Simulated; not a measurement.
# A series of single points on Hf2N2O

System: Hf2N2O (10 atoms in the cell).
Method: DFT r2SCAN, scalar-relativistic, plane waves, PAW, no spin polarisation.

The 6 runs differ only in the geometry, by a strain of the cell at fixed fractional positions. Against run 4, the strain is εxx = η and εyy = η. The structure derives from a Materials Project entry.

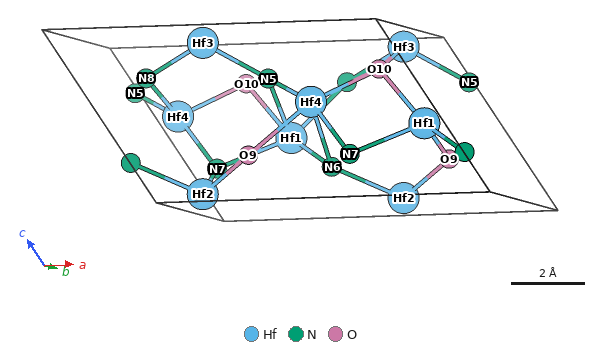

Figure 1. The structure of run 4 (ball-and-stick view of the cell 2 times as large as that of the calculation, set on its symmetry axes, seen at an oblique angle; atoms are numbered from 1 in the order of the input). An atom can appear more than once, as a periodic image.

**Input of run 4**
```yaml
crystal:
  lattice:
    - [4.8496121754, -2.8566983691, 0.0047870894]
    - [4.8496121754, 2.8566983691, 0.0047870894]
    - [-3.3256205195, 0.0, 4.8742091766]
  atoms:
    - { symbol: Hf, position: [0.670925521, 0.1338916519, 0.4276062996] }
    - { symbol: Hf, position: [0.8493141677, 0.3712571292, 0.0706850539] }
    - { symbol: Hf, position: [0.1338916519, 0.670925521, 0.9276062996] }
    - { symbol: Hf, position: [0.3712571292, 0.8493141677, 0.5706850539] }
    - { symbol: "N", position: [0.0418469419, 0.94767676, 0.7355854171] }
    - { symbol: "N", position: [0.94767676, 0.0418469419, 0.2355854171] }
    - { symbol: "N", position: [0.545976385, 0.7458395029, 0.2527505521] }
    - { symbol: "N", position: [0.7458395029, 0.545976385, 0.7527505521] }
    - { symbol: O, position: [0.2513998533, 0.4418700871, 0.2633716773] }
    - { symbol: O, position: [0.4418700871, 0.2513998533, 0.7633716773] }
basis:
  ecutwfc: 500
kpoints:
  mp_grid: { grid: [6, 6, 6] }
hamiltonian:
  xc: r2scan
scf:
  occupations: { method: gaussian, width: 0.05 }
output:
  forces: true
  stress: true
  eigenvalues: true
```

Command:
```bash
dft run input.yaml --threads 2 --pin off --max-ram 5120MiB --backend cpu --events-out ev --progress --plain --runs-dir out
```

Run 5 differs from it as follows:
```diff
-    - [4.8496121754, -2.8566983691, 0.0047870894]
-    - [4.8496121754, 2.8566983691, 0.0047870894]
-    - [-3.3256205195, 0.0, 4.8742091766]
+    - [5.2001865495, -3.063206685, 0.0047870894]
+    - [5.2001865495, 3.063206685, 0.0047870894]
+    - [-3.5660268221, 0.0, 4.8742091766]
```

**Results, with one run withheld**

| run | strain parameter η (%) | free energy per atom, from the lowest run given (meV) | pressure (GPa) | gap on the mesh (eV) |
| --- | --- | --- | --- | --- |
| 1 | −18.0723 | 1451.88 | 155.58 | 2.76 |
| 2 | −14.4578 | 718.82 | 96.85 | 2.99 |
| 3 | −10.8434 | 256.52 | 53.77 | 3.03 |
| 4 | 0.0000 | 0.00 | −15.83 | 2.69 |
| 5 | 7.2289 | ? | ? | ? |
| 6 | 10.8434 | 713.03 | −38.29 | 1.62 |

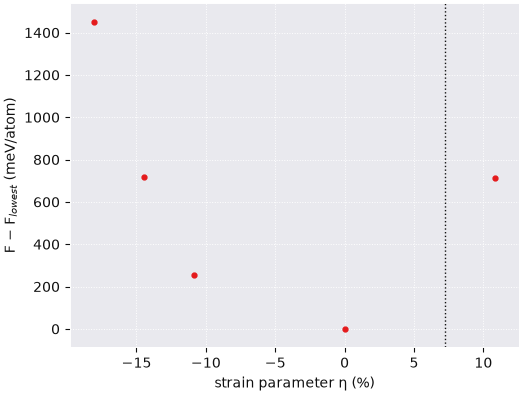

Figure 2. Free energy per atom of the runs given; the dotted line marks run 5.

What should run 5 give?

A cubic polynomial in the coordinate, fitted to the 5 runs given, misses them by at most 4.94 meV per atom. With x = η + 6.5060, it reads F = −27.788 − 33.352 x + 6.6517 x² − 0.13076 x³ (meV per atom). At run 5 it gives 430.15 meV per atom, and the run itself gives 410.40. The fit has its minimum at η = −3.7798 %. The fit misses that run by 19.75 meV per atom. The gap on the mesh lies between 1.62 eV (run 6) and 3.03 eV (run 3); run 5 has 2.05 eV. These are gaps of this functional on this mesh, which can miss the band edges; they aren't the measured gap.

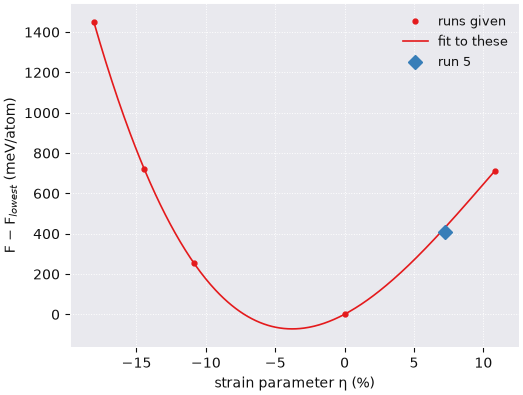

Figure 3. The fit and the withheld run.

**Output, shortened to warnings, some set-up lines, iterations and results (run 5)**
```
Basis set: ecut = 500 eV, 3903 PW (Γ), exchange–correlation on 180×180×180 points (64 copies of the dense FFT grid, shifted against one another)
Symmetry: 2 space group operations
k-points: 68 of 216 (time reversal used)
Initial density: superposition of atomic densities (neutral atoms: chi_scale 0, normalization atom), corrected by the library's trained network
[...]
SCF iter   1: F=—  HF=-65622.689889 eV  |F-HF|=—  |Δ(HF+E_count)|=         —  Δρ=1.21e-2  dr2=2.60e-1  dr2_τ=6.14e-1  ethr=1.77e-3  ⟨swp⟩=4.3  Hψ=16828  notcnv=0  defer=68
SCF iter   2: F=—  HF=-65622.706991 eV  |F-HF|=—  |Δ(HF+E_count)|=   1.71e-2  Δρ=5.93e-3  dr2=3.40e-2  dr2_τ=9.30e-3  ethr=1.91e-4  ⟨swp⟩=2.0  Hψ=10388  notcnv=0  defer=560
SCF iter   3: F=—  HF=-65622.711463 eV  |F-HF|=—  |Δ(HF+E_count)|=   4.47e-3  Δρ=3.36e-3  dr2=1.00e-2  dr2_τ=8.34e-4  ethr=2.50e-5  ⟨swp⟩=2.2  Hψ=9652  notcnv=0  defer=356
SCF iter   4: F=—  HF=-65622.712918 eV  |F-HF|=—  |Δ(HF+E_count)|=   1.46e-3  Δρ=8.72e-4  dr2=1.71e-3  dr2_τ=3.72e-4  ethr=7.36e-6  ⟨swp⟩=2.0  Hψ=8416  notcnv=0  defer=356
SCF iter   5: F=—  HF=-65622.712440 eV  |F-HF|=—  |Δ(HF+E_count)|=   4.78e-4  Δρ=3.21e-4  dr2=1.01e-4  dr2_τ=8.87e-6  ethr=1.26e-6  ⟨swp⟩=2.0  Hψ=8507  notcnv=0  defer=356
SCF iter   6: F=—  HF=-65622.712527 eV  |F-HF|=—  |Δ(HF+E_count)|=   8.71e-5  Δρ=9.86e-5  dr2=1.71e-5  dr2_τ=1.47e-6  ethr=7.41e-8  ⟨swp⟩=2.0  Hψ=8416  notcnv=0  defer=356
SCF iter   7: F=—  HF=-65622.712466 eV  |F-HF|=—  |Δ(HF+E_count)|=   6.11e-5  Δρ=3.20e-5  dr2=1.79e-6  dr2_τ=2.61e-7  ethr=1.26e-8  ⟨swp⟩=2.0  Hψ=8420  notcnv=0  defer=356
SCF iter   8: F=—  HF=-65622.712466 eV  |F-HF|=—  |Δ(HF+E_count)|=   8.72e-8  Δρ=1.10e-5  dr2=2.24e-7  dr2_τ=1.45e-8  ethr=1.31e-9  ⟨swp⟩=2.0  Hψ=8416  notcnv=0  defer=356
SCF iter   9: F=-65622.712466 eV  HF=-65622.712466 eV  |F-HF|=6.55e-9  |Δ(HF+E_count)|=   2.52e-8  Δρ=2.53e-6  dr2=1.09e-8  dr2_τ=1.13e-9  ethr=7.35e-11  ⟨swp⟩=9.0  Hψ=21977  …
SCF 1 converged in 9 iterations: F = -65622.712466 eV  dr2 = 1.09e-8
SCF converged after 9 iterations
Free energy (F): -65622.712466 eV
Harris-Foulkes:  -65622.712466 eV  (|F-HF|=6.55e-9)
Internal energy: -65622.712466 eV  (E = F + TS)
E sigma→0 (E₀):  -65622.712466 eV
Fermi energy:    13.066190 eV
--- Per-component energies (eV) ---
  E_band       = -579.574306
  E_kinetic    = 2501.626365
  E_local      = -25279.361269  (includes V_loc(G=0)·N_el)
  E_nonlocal   = -4724.849602
  E_hartree    = 11482.710520
  E_xc         = -1501.944167
  E_vxc        = -1698.473669  (∫ρ·V_xc dr)
  E_paw        = -28627.029991  (= ΣΔE_a)
  E_vpaw       = 5566.030088  (= ΣTr[D̂ρ^β])
  E_aug_tail   = 0.002072  (compensation charges beyond the density's cutoff)
  E_vtau       = 90.028913  (kinetic-family band-sum trace: ∫τ·v_τ [+ j·A + Jᵃ·Aᵃ] dr)
  E_ewald      = -19474.970340
  E_core_change = 1.103947  (= ΣΔE_core)
  E_smearing   = -0.000000  (= −TS)
  E_closure    = 0.000000  (closes the sum)
  Σ components = -65622.712466   (vs F -65622.712466, Δ=0.00e0)
--- Forces (eV/Å), atoms counted from 1 ---
  atom   1  Hf     0.83791671    -1.04020185     0.19801603
  atom   2  Hf     0.19496175     0.17965338    -0.03781936
  atom   3  Hf     0.83791671     1.04020185     0.19801603
  atom   4  Hf     0.19496175    -0.17965338    -0.03781936
  atom   5  N     -0.35867327     0.23104953    -0.01858588
  atom   6  N     -0.35867327    -0.23104953    -0.01858588
  atom   7  N     -0.56721198     0.21566289    -0.13899438
  atom   8  N     -0.56721198    -0.21566289    -0.13899438
  atom   9  O     -0.10700131     0.38695856    -0.00262795
  atom  10  O     -0.10700131    -0.38695856    -0.00262795
  max |Σ_I F_I| component: 2.31e-5 eV/Å
--- Stress (GPa, compression-positive) ---
      -40.968593       0.000000      -0.394628
        0.000000     -43.672926       0.000000
       -0.394631       0.000000     -16.977286
  P = ⅓ Tr σ = -33.8729 GPa (-338.729 kbar)
```

Notes: Spin–orbit coupling is left out, which matters for Hf.

Cost: 6 timed runs behind this (r2SCAN single point; inputs of 10 atoms) took 45 to 70 s of wall time each (median 59 s), on 2 threads of Intel Xeon at 2.7 GHz. The hosts were shared, and the program was a development build.
